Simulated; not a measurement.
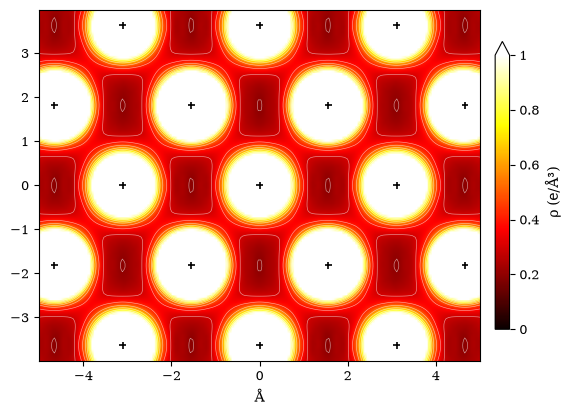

The valence charge density (pseudo) on a plane through atoms (crosses mark nuclei in the plane).

Level of theory: DFT PBEsol, scalar-relativistic, plane waves, PAW.

Candidates:
A. Cu, a = 2.89 Å, b = 2.89 Å, c = 2.72 Å, α = 90.00°, β = 90.00°, γ = 90.00°. Space group I4/mmm; a cell that goes back to a database of computed crystals (as listed there, or changed since), not necessarily the ambient phase; computed without spin polarisation.
B. TaGa3, a = 3.70 Å, b = 3.70 Å, c = 8.44 Å, α = 90.00°, β = 90.00°, γ = 90.00°. Space group I4/mmm; changed on purpose from its base cell (volume × 0.94, shape and atoms relaxed); computed pressure about 10 GPa in this cell.
C. ZnNi, a = 2.57 Å, b = 2.57 Å, c = 3.11 Å, α = 90.00°, β = 90.00°, γ = 90.00°. Space group P4/mmm; computed pressure about 25 GPa in this cell; computed without spin polarisation.

Question: Which candidate gave the map?

Answer: Candidate C: ZnNi on the (11̄0) plane of the conventional cell, which holds Zn and Ni. Zn–Ni (2.39 Å): ρ is about 0.37 e/Å³ halfway.

Wall-clock times: PBEsol cell relaxation (2 runs), 39 to 78 s each; PBEsol fixed-volume relaxation (4 atoms), 2 min. They ran on one thread of Arm Neoverse V2. Each time covers all that its run computed. The hosts were shared, and the program was a development build.
